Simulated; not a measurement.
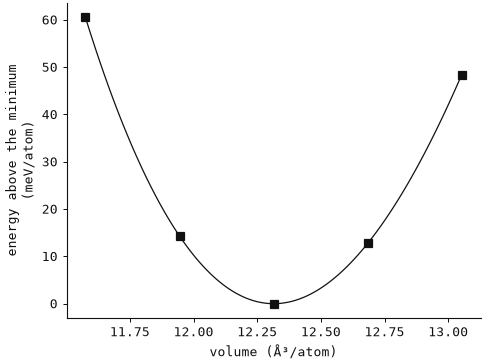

Plotted: energy above the minimum against volume for Re₃B, space group Cmcm (No. 63).

Structure:
```cif
data_structure
_symmetry_space_group_name_H-M 'P 1'
_symmetry_Int_Tables_number 1
_cell_length_a 4.8899
_cell_length_b 4.8899
_cell_length_c 7.2850
_cell_angle_alpha 90.000
_cell_angle_beta 90.000
_cell_angle_gamma 145.560
_cell_volume 98.51
loop_
_atom_site_label
_atom_site_type_symbol
_atom_site_fract_x
_atom_site_fract_y
_atom_site_fract_z
_atom_site_occupancy
Re1 Re 0.57584 0.42416 0.25000 1
Re2 Re 0.42416 0.57584 0.75000 1
Re3 Re 0.86672 0.13328 0.06501 1
Re4 Re 0.13328 0.86672 0.56501 1
Re5 Re 0.13328 0.86672 0.93499 1
Re6 Re 0.86672 0.13328 0.43499 1
B1 B 0.25452 0.74548 0.25000 1
B2 B 0.74548 0.25452 0.75000 1
```

Calculation: third-order Birch-Murnaghan fit to density functional energies at scaled volumes of the given relaxed cell, shape and atoms relaxed at each volume (as far as symmetry leaves them free); energies count from the fitted minimum; plane waves with PAW datasets, Γ-centred k mesh. Level: r2SCAN, no spin polarisation.

```tsv
setting	value
wave cutoff	500 eV
k mesh	12×12×6
occupations	Gaussian
smearing width	0.1 eV
```

From this curve and the settings, what does the calculation give for the pressure at the same points?

The pressure falls from 27.75 GPa at volume 11.575 Å³/atom to −19.91 GPa at 13.053 Å³/atom, and changes sign near 12.31 Å³/atom.

```
volume (Å³/atom)  pressure (GPa)
          11.575           27.75
          11.945           12.75
          12.314            0.02
          12.684          -10.77
          13.053          -19.91
```

Wall-clock times with 8 atoms in the input, where recorded: r2SCAN fixed-volume relaxation (4 runs), 3.1 to 4.2 min each; r2SCAN cell relaxation, 5.8 min. They ran on 2 threads of Arm Neoverse V2. Launch command: `dft run input.yaml --threads 2 --pin off --max-ram 5120MiB --backend cpu --events-out ev --progress --plain --runs-dir out`. Each time covers all that its run computed. The hosts were shared with other jobs. The program was a development build.
